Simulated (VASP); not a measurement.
## Run report: Ta$_{2}$O$_{5}$, geometry relaxation (part 1 of 7)

Ta$_{2}$O$_{5}$ (C2/c, 14 atoms in the cell), computed with Kohn-Sham DFT of a periodic cell, PBE, VASP PAW PBE potentials, recommended (VASP 6.6.1).

The structure derives from an entry of the Crystallography Open Database. The run did not end well.

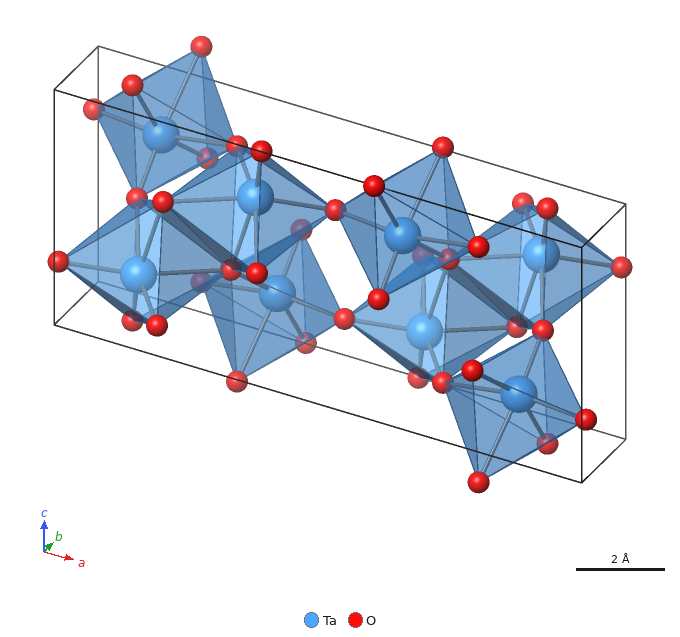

Figure 1. The starting structure (polyhedral view of the cell 2 times as large as that of the calculation, set on its symmetry axes, seen slightly off an axis; polyhedra are completed across the faces of the cell).

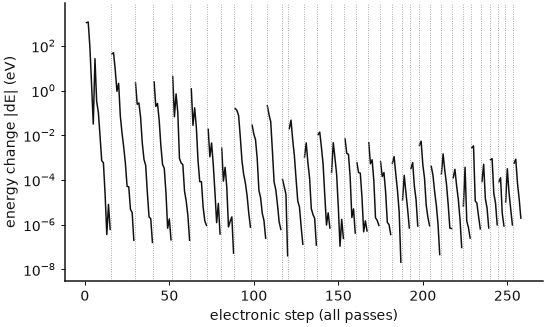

Figure 2. Convergence of the self-consistent field: energy change |dE| against the electronic step. Each stretch between dotted lines is the SCF of one geometry step of a relaxation. The 34 ionic steps take 4 to 15 electronic steps each. The density is held fixed in the first few steps, and dE rises again when its update begins.

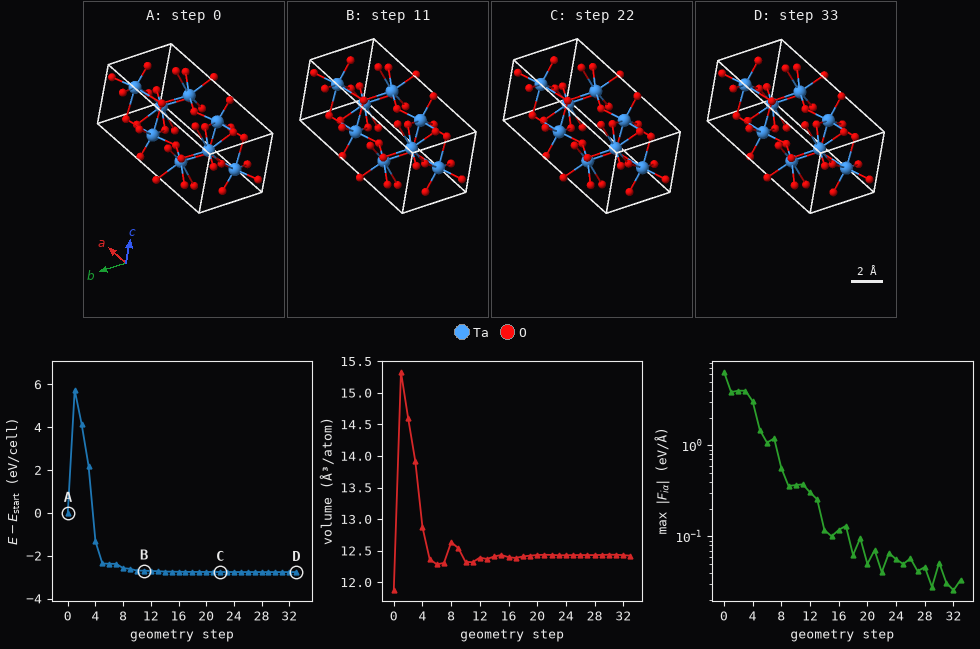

Figure 3. Frames of the relaxation (ball-and-stick view of the cell 2 times as large as that of the calculation, set on its symmetry axes, with bonded neighbours outside it, seen at an oblique angle) above the curves, on which the letters mark them (steps are counted from 0).

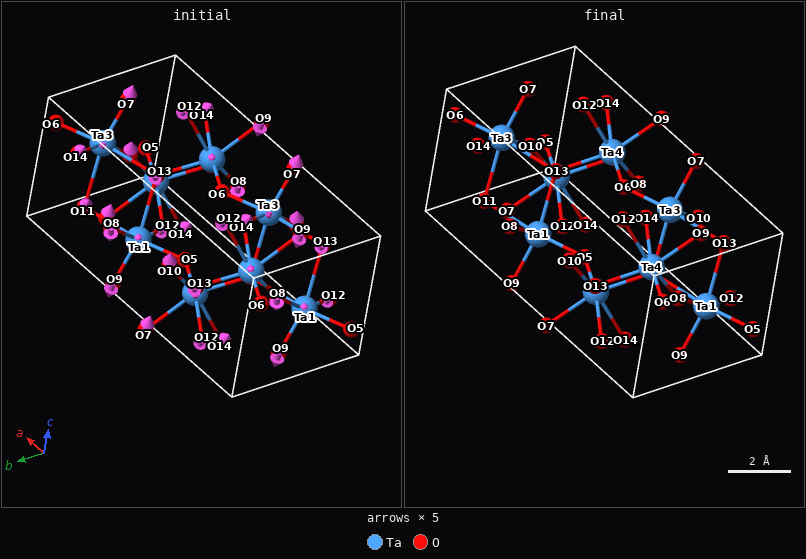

Figure 4. Before (left) and after (right) the relaxation, at one scale (ball-and-stick view of the cell 2 times as large as that of the calculation, set on its symmetry axes, with bonded neighbours outside it, seen at an oblique angle). The pink arrows give the displacements (without the part carried along by the change of the cell), magnified 5 times. The run was cut off at its time limit before it had confirmed the relaxation, so the last structure need not be the relaxed one. The largest moves relative to the cell, 0.14 Å, are those of O7, O8, O9 and O10. Largest moves by element: O 0.14 Å, Ta 0.04 Å. The drawn cell changes as follows: a 12.785 → 12.933 Å (+1.2 %), b 4.854 → 4.928 Å (+1.5 %), c 5.528 → 5.599 Å (+1.3 %), β 104.3° → 102.9°; the volume changes by +4.6 %. Distances before and after: Ta1–O9 1.670 → 1.853 Å, Ta1–O8 2.105 → 2.004 Å, Ta1–O12 1.908 → 2.000 Å, Ta1–O13 2.241 → 2.172 Å. Among the angles that change: O10–Ta2–O11 102.2° → 95.8°, O7–Ta2–O14 74.5° → 80.3°, O7–Ta2–O11 159.4° → 164.7°. The space group stays C2/c (No. 15). Over 33 geometry steps the energy falls by 2.762 eV per cell of the calculation. Largest force component: 6.4 eV/Å at the start, 0.033 eV/Å at the end. (Atoms are counted from 1 in the order of the input.)

The input and output of the run follow.

### INCAR
```
  ALGO = Normal
  EDIFF = 1E-6
  EDIFFG = -0.01
  ENCUT = 600
  GGA = PE
  IBRION = 2
  ISIF = 3
  ISMEAR = -1
  LASPH = T
  LCHARG = F
  LREAL = F
  LWAVE = F
  NELM = 100
  NSW = 40
  PREC = Accurate
  SIGMA = 0.05
```

### KPOINTS
```
k-points
0
Gamma
  6 6 5
```

### POSCAR
```
Ta2O5
1.0
    6.3926500000     -2.4268500000      0.0000000000
    6.3926500000      2.4268500000      0.0000000000
   -1.3619459912      0.0000000000      5.3571881502
Ta O
4 10
Direct
    0.8925000000      0.3865000000      0.2623000000
    0.6135000000      0.1075000000      0.2377000000
    0.1075000000      0.6135000000      0.7377000000
    0.3865000000      0.8925000000      0.7623000000
    0.8980000000      0.1020000000      0.2500000000
    0.1020000000      0.8980000000      0.7500000000
    0.3380000000      0.4400000000      0.9900000000
    0.5600000000      0.6620000000      0.5100000000
    0.6620000000      0.5600000000      0.0100000000
    0.4400000000      0.3380000000      0.4900000000
    0.8680000000      0.7300000000      0.3550000000
    0.2700000000      0.1320000000      0.1450000000
    0.1320000000      0.2700000000      0.6450000000
    0.7300000000      0.8680000000      0.8550000000
```

Run as:
```bash
cat potpaw_PBE.64/Ta_pv/POTCAR potpaw_PBE.64/O/POTCAR > POTCAR
mpirun -np 1 vasp_std > vasp.out
```

### OSZICAR
```
N       E                     dE             d eps       ncg     rms          rms(c)
DAV:   1     0.110242072626E+04    0.11024E+04   -0.64596E+04  6852   0.191E+03
DAV:   2    -0.711633720113E+02   -0.11736E+04   -0.11456E+04  8334   0.513E+02
DAV:   3    -0.159339808469E+03   -0.88176E+02   -0.87759E+02  7428   0.144E+02
DAV:   4    -0.161114786297E+03   -0.17750E+01   -0.17699E+01  8384   0.214E+01
DAV:   5    -0.161146694725E+03   -0.31908E-01   -0.31876E-01  8074   0.273E+00    0.798E+01
DAV:   6    -0.134221630547E+03    0.26925E+02   -0.15179E+02  8064   0.588E+01    0.309E+01
DAV:   7    -0.133896315560E+03    0.32531E+00   -0.88220E+00  8104   0.141E+01    0.183E+01
DAV:   8    -0.133788229950E+03    0.10809E+00   -0.78305E-01  8504   0.512E+00    0.157E+00
DAV:   9    -0.133779062841E+03    0.91671E-02   -0.77772E-02  8856   0.164E+00    0.541E-01
DAV:  10    -0.133779794370E+03   -0.73153E-03   -0.93403E-03  7956   0.501E-01    0.272E-01
DAV:  11    -0.133780379257E+03   -0.58489E-03   -0.35621E-03  8432   0.332E-01    0.118E-01
DAV:  12    -0.133780402021E+03   -0.22764E-04   -0.63734E-04  8640   0.155E-01    0.270E-02
DAV:  13    -0.133780402384E+03   -0.36280E-06   -0.11703E-04  8168   0.559E-02    0.196E-02
DAV:  14    -0.133780410492E+03   -0.81081E-05   -0.26447E-05  8408   0.285E-02    0.374E-03
DAV:  15    -0.133780411110E+03   -0.61742E-06   -0.34140E-06  6184   0.835E-03
   1 F= -.13378041E+03 E0= -.13378041E+03  d E =-.133780E+03
       N       E                     dE             d eps       ncg     rms          rms(c)
DAV:   1    -0.898384575344E+02    0.43942E+02   -0.59933E+03  6828   0.441E+02    0.106E+02
DAV:   2    -0.139406745989E+03   -0.49568E+02   -0.78741E+02  7452   0.110E+02    0.442E+01
DAV:   3    -0.131030971010E+03    0.83758E+01   -0.46777E+01  8768   0.311E+01    0.320E+01
DAV:   4    -0.130094119470E+03    0.93685E+00   -0.13765E+01  9310   0.157E+01    0.229E+01
DAV:   5    -0.127973543728E+03    0.21206E+01   -0.84283E+00  7872   0.125E+01    0.603E+00
DAV:   6    -0.128046860265E+03   -0.73317E-01   -0.12995E+00  9378   0.455E+00    0.216E+00
DAV:   7    -0.128034064711E+03    0.12796E-01   -0.12165E-01  9448   0.168E+00    0.988E-01
DAV:   8    -0.128037093624E+03   -0.30289E-02   -0.13763E-02  8234   0.534E-01    0.209E-01
DAV:   9    -0.128037657499E+03   -0.56388E-03   -0.50012E-03  9360   0.314E-01    0.136E-01
DAV:  10    -0.128037605686E+03    0.51813E-04   -0.11647E-03  9520   0.160E-01    0.659E-02
DAV:  11    -0.128037655358E+03   -0.49672E-04   -0.31197E-04  8584   0.676E-02    0.219E-02
DAV:  12    -0.128037660251E+03   -0.48924E-05   -0.54951E-05  8530   0.291E-02    0.176E-02
DAV:  13    -0.128037656754E+03    0.34963E-05   -0.16205E-05  8338   0.164E-02    0.536E-03
DAV:  14    -0.128037656955E+03   -0.20121E-06   -0.46757E-06  6596   0.872E-03
   2 F= -.12803766E+03 E0= -.12803766E+03  d E =0.574275E+01
       N       E                     dE             d eps       ncg     rms          rms(c)
DAV:   1    -0.130218024367E+03   -0.21804E+01   -0.24607E+02  6820   0.778E+01    0.955E+00
DAV:   2    -0.129973450218E+03    0.24457E+00   -0.16354E+01  6828   0.182E+01    0.345E+00
DAV:   3    -0.129694513385E+03    0.27894E+00   -0.11417E+00  9048   0.532E+00    0.210E+00
DAV:   4    -0.129630853586E+03    0.63660E-01   -0.40068E-01  8154   0.240E+00    0.895E-01
DAV:   5    -0.129626355881E+03    0.44977E-02   -0.38735E-02  8288   0.917E-01    0.644E-01
DAV:   6    -0.129627197512E+03   -0.84163E-03   -0.12287E-02  9136   0.531E-01    0.248E-01
DAV:   7    -0.129626741775E+03    0.45574E-03   -0.29501E-03  8762   0.256E-01    0.929E-02
DAV:   8    -0.129626768448E+03   -0.26673E-04   -0.63455E-04  8632   0.107E-01    0.453E-02
DAV:   9    -0.129626766211E+03    0.22375E-05   -0.68126E-05  8826   0.452E-02    0.174E-02
DAV:  10    -0.129626764360E+03    0.18508E-05   -0.27676E-05  8056   0.226E-02    0.579E-03
DAV:  11    -0.129626764198E+03    0.16173E-06   -0.51884E-06  6346   0.114E-02
   3 F= -.12962676E+03 E0= -.12962676E+03  d E =0.415365E+01
       N       E                     dE             d eps       ncg     rms          rms(c)
DAV:   1    -0.132083643916E+03   -0.24569E+01   -0.22844E+02  6820   0.754E+01    0.951E+00
DAV:   2    -0.131887055659E+03    0.19659E+00   -0.14908E+01  6820   0.175E+01    0.353E+00
DAV:   3    -0.131621294038E+03    0.26576E+00   -0.94778E-01  9104   0.508E+00    0.172E+00
DAV:   4    -0.131574851508E+03    0.46443E-01   -0.28335E-01  7986   0.218E+00    0.767E-01
DAV:   5    -0.131571507321E+03    0.33442E-02   -0.29157E-02  8322   0.804E-01    0.563E-01
DAV:   6    -0.131571998920E+03   -0.49160E-03   -0.10254E-02  8874   0.489E-01    0.239E-01
DAV:   7    -0.131571664061E+03    0.33486E-03   -0.23638E-03  8698   0.241E-01    0.894E-02
DAV:   8    -0.131571691513E+03   -0.27452E-04   -0.57624E-04  8480   0.104E-01    0.418E-02
DAV:   9    -0.131571690815E+03    0.69822E-06   -0.49943E-05  8968   0.397E-02    0.154E-02
DAV:  10    -0.131571689008E+03    0.18061E-05   -0.22368E-05  7968   0.209E-02    0.517E-03
DAV:  11    -0.131571688797E+03    0.21156E-06   -0.40335E-06  5848   0.103E-02
   4 F= -.13157169E+03 E0= -.13157169E+03  d E =0.220872E+01
       N       E                     dE             d eps       ncg     rms          rms(c)
DAV:   1    -0.135863266646E+03   -0.42916E+01   -0.58370E+02  6820   0.122E+02    0.178E+01
DAV:   2    -0.135930625916E+03   -0.67359E-01   -0.42550E+01  6828   0.301E+01    0.748E+00
DAV:   3    -0.135218494854E+03    0.71213E+00   -0.21405E+00  9544   0.856E+00    0.258E+00
DAV:   4    -0.135110733187E+03    0.10776E+00   -0.53106E-01  7866   0.350E+00    0.961E-01
DAV:   5    -0.135109829789E+03    0.90340E-03   -0.54293E-02  8688   0.111E+00    0.721E-01
DAV:   6    -0.135110405694E+03   -0.57591E-03   -0.17528E-02  8384   0.662E-01    0.334E-01
DAV:   7    -0.135109918388E+03    0.48731E-03   -0.35522E-03  8472   0.330E-01    0.123E-01
DAV:   8    -0.135109949820E+03   -0.31432E-04   -0.15656E-03  8232   0.180E-01    0.626E-02
DAV:   9    -0.135109938550E+03    0.11270E-04   -0.13016E-04  8912   0.662E-02    0.207E-02
DAV:  10    -0.135109941038E+03   -0.24882E-05   -0.27933E-05  8080   0.234E-02    0.683E-03
DAV:  11    -0.135109940837E+03    0.20125E-06   -0.28927E-06  5592   0.103E-02
   5 F= -.13510994E+03 E0= -.13510994E+03  d E =-.132953E+01
       N       E                     dE             d eps       ncg     rms          rms(c)
DAV:   1    -0.136304719735E+03   -0.11948E+01   -0.15091E+02  6820   0.642E+01    0.113E+01
DAV:   2    -0.136332541420E+03   -0.27822E-01   -0.10633E+01  6838   0.152E+01    0.581E+00
DAV:   3    -0.136162117917E+03    0.17042E+00   -0.47402E-01  9184   0.438E+00    0.177E+00
DAV:   4    -0.136140574803E+03    0.21543E-01   -0.11864E-01  7832   0.173E+00    0.435E-01
DAV:   5    -0.136141272509E+03   -0.69771E-03   -0.15444E-02  8488   0.589E-01    0.322E-01
DAV:   6    -0.136141187835E+03    0.84674E-04   -0.22278E-03  8824   0.268E-01    0.203E-01
DAV:   7    -0.136141271935E+03   -0.84100E-04   -0.80734E-04  8050   0.143E-01    0.549E-02
DAV:   8    -0.136141265845E+03    0.60897E-05   -0.19182E-04  8204   0.679E-02    0.257E-02
DAV:   9    -0.136141267318E+03   -0.14728E-05   -0.24826E-05  8616   0.250E-02    0.114E-02
DAV:  10    -0.136141268245E+03   -0.92705E-06   -0.53614E-06  7118   0.119E-02
   6 F= -.13614127E+03 E0= -.13614127E+03  d E =-.236086E+01
       N       E                     dE             d eps       ncg     rms          rms(c)
DAV:   1    -0.136159721533E+03   -0.18454E-01   -0.42508E+00  6832   0.112E+01    0.207E+00
DAV:   2    -0.136160820217E+03   -0.10987E-02   -0.29655E-01  6958   0.257E+00    0.116E+00
DAV:   3    -0.136156266381E+03    0.45538E-02   -0.13159E-02  9112   0.735E-01    0.342E-01
DAV:   4    -0.136155775965E+03    0.49042E-03   -0.30810E-03  7918   0.286E-01    0.793E-02
DAV:   5    -0.136155803590E+03   -0.27625E-04   -0.46617E-04  8320   0.104E-01    0.600E-02
DAV:   6    -0.136155804826E+03   -0.12354E-05   -0.67785E-05  8852   0.480E-02    0.381E-02
DAV:   7    -0.136155813790E+03   -0.89639E-05   -0.26344E-05  7760   0.254E-02    0.774E-03
DAV:   8    -0.136155813407E+03    0.38256E-06   -0.58819E-06  6634   0.115E-02
   7 F= -.13615581E+03 E0= -.13615581E+03  d E =-.237540E+01
       N       E                     dE             d eps       ncg     rms          rms(c)
DAV:   1    -0.136158431648E+03   -0.26179E-02   -0.34105E-01  6898   0.318E+00    0.591E-01
DAV:   2    -0.136158521141E+03   -0.89493E-04   -0.23750E-02  7012   0.729E-01    0.333E-01
DAV:   3    -0.136158150880E+03    0.37026E-03   -0.10630E-03  9082   0.207E-01    0.987E-02
DAV:   4    -0.136158102793E+03    0.48086E-04   -0.24431E-04  7976   0.813E-02    0.229E-02
DAV:   5    -0.136158101999E+03    0.79438E-06   -0.37001E-05  8266   0.291E-02    0.174E-02
DAV:   6    -0.136158100585E+03    0.14137E-05   -0.55324E-06  6900   0.138E-02    0.108E-02
DAV:   7    -0.136158098347E+03    0.22381E-05   -0.19591E-06  4476   0.744E-03    0.203E-03
DAV:   8    -0.136158098401E+03   -0.53215E-07   -0.53647E-07  4370   0.379E-03
   8 F= -.13615810E+03 E0= -.13615810E+03  d E =-.237769E+01
       N       E                     dE             d eps       ncg     rms          rms(c)
DAV:   1    -0.136316105242E+03   -0.15801E+00   -0.11811E+02  6820   0.581E+01    0.664E+00
DAV:   2    -0.136444928526E+03   -0.12882E+00   -0.65506E+00  6872   0.123E+01    0.336E+00
DAV:   3    -0.136367886028E+03    0.77042E-01   -0.31738E-01  8816   0.297E+00    0.942E-01
DAV:   4    -0.136359572974E+03    0.83131E-02   -0.45674E-02  9168   0.122E+00    0.362E-01
DAV:   5    -0.136358865853E+03    0.70712E-03   -0.82057E-03  8120   0.434E-01    0.216E-01
DAV:   6    -0.136359043171E+03   -0.17732E-03   -0.27589E-03  8954   0.264E-01    0.131E-01
DAV:   7    -0.136358969534E+03    0.73636E-04   -0.55872E-04  8706   0.119E-01    0.526E-02
DAV:   8    -0.136358949183E+03    0.20351E-04   -0.28673E-04  7580   0.770E-02    0.188E-02
DAV:   9    -0.136358952505E+03   -0.33217E-05   -0.20862E-05  7816   0.238E-02    0.639E-03
DAV:  10    -0.136358953277E+03   -0.77234E-06   -0.25854E-06  5608   0.792E-03
   9 F= -.13635895E+03 E0= -.13635895E+03  d E =-.200855E+00
       N       E                     dE             d eps       ncg     rms          rms(c)
DAV:   1    -0.136387201187E+03   -0.28249E-01   -0.94492E+00  6820   0.162E+01    0.185E+00
DAV:   2    -0.136398492570E+03   -0.11291E-01   -0.54956E-01  6846   0.357E+00    0.888E-01
DAV:   3    -0.136392154009E+03    0.63386E-02   -0.20952E-02  8968   0.817E-01    0.280E-01
DAV:   4    -0.136391245584E+03    0.90843E-03   -0.39230E-03  8530   0.336E-01    0.104E-01
DAV:   5    -0.136391210599E+03    0.34985E-04   -0.51489E-04  8876   0.130E-01    0.668E-02
DAV:   6    -0.136391226822E+03   -0.16223E-04   -0.13553E-04  9266   0.606E-02    0.342E-02
DAV:   7    -0.136391230024E+03   -0.32024E-05   -0.34999E-05  8796   0.318E-02    0.892E-03
DAV:   8    -0.136391231553E+03   -0.15288E-05   -0.65954E-06  7052   0.115E-02    0.454E-03
DAV:   9    -0.136391231305E+03    0.24831E-06   -0.10140E-06  4366   0.652E-03
  10 F= -.13639123E+03 E0= -.13639123E+03  d E =-.233133E+00
       N       E                     dE             d eps       ncg     rms          rms(c)
DAV:   1    -0.136599822613E+03   -0.20859E+00   -0.31970E+01  6820   0.293E+01    0.422E+00
DAV:   2    -0.136516675465E+03    0.83147E-01   -0.10817E+00  7770   0.501E+00    0.189E+00
DAV:   3    -0.136475940128E+03    0.40735E-01   -0.91260E-02  8182   0.170E+00    0.400E-01
DAV:   4    -0.136473957923E+03    0.19822E-02   -0.11522E-02  8924   0.599E-01    0.231E-01
DAV:   5    -0.136473877620E+03    0.80303E-04   -0.11093E-03  8070   0.174E-01    0.136E-01
DAV:   6    -0.136473914308E+03   -0.36688E-04   -0.49715E-04  8546   0.115E-01    0.483E-02
DAV:   7    -0.136473906470E+03    0.78379E-05   -0.10985E-04  9532   0.640E-02    0.166E-02
DAV:   8    -0.136473907786E+03   -0.13163E-05   -0.26110E-05  7264   0.223E-02    0.949E-03
DAV:   9    -0.136473907171E+03    0.61458E-06   -0.37863E-06  6506   0.101E-02
  11 F= -.13647391E+03 E0= -.13647391E+03  d E =-.826759E-01
       N       E                     dE             d eps       ncg     rms          rms(c)
DAV:   1    -0.136474013622E+03   -0.10584E-03   -0.18727E-02  6988   0.712E-01    0.103E-01
DAV:   2    -0.136473964528E+03    0.49094E-04   -0.59716E-04  7864   0.119E-01    0.468E-02
DAV:   3    -0.136473941319E+03    0.23209E-04   -0.62679E-05  8204   0.424E-02    0.889E-03
DAV:   4    -0.136473941278E+03    0.40787E-07   -0.63903E-06  8138   0.147E-02
  12 F= -.13647394E+03 E0= -.13647394E+03  d E =-.827100E-01
       N       E                     dE             d eps       ncg     rms          rms(c)
DAV:   1    -0.136453982147E+03    0.19959E-01   -0.19292E+01  6820   0.226E+01    0.199E+00
DAV:   2    -0.136501545809E+03   -0.47564E-01   -0.84183E-01  6838   0.449E+00    0.114E+00
DAV:   3    -0.136495167270E+03    0.63785E-02   -0.23826E-02  8720   0.873E-01    0.456E-01
DAV:   4    -0.136493958008E+03    0.12093E-02   -0.72603E-03  8196   0.430E-01    0.117E-01
DAV:   5    -0.136493847720E+03    0.11029E-03   -0.12805E-03  8842   0.207E-01    0.803E-02
DAV:   6    -0.136493859079E+03   -0.11358E-04   -0.19092E-04  8136   0.614E-02    0.509E-02
DAV:   7    -0.136493852811E+03    0.62675E-05   -0.44334E-05  8036   0.355E-02    0.138E-02
DAV:   8    -0.136493852006E+03    0.80518E-06   -0.10492E-05  7480   0.158E-02    0.592E-03
DAV:   9    -0.136493851873E+03    0.13329E-06   -0.18464E-06  4904   0.767E-03
  13 F= -.13649385E+03 E0= -.13649385E+03  d E =-.199106E-01
       N       E                     dE             d eps       ncg     rms          rms(c)
DAV:   1    -0.136494928491E+03   -0.10765E-02   -0.18696E+00  6838   0.704E+00    0.622E-01
```

Run time: the PBE cell relaxation behind this (14 atoms in its input) was stopped at its time limit after 2.4 h of wall time on one MPI rank of Intel Xeon 6975P-C (Granite Rapids). The host was shared with other jobs.
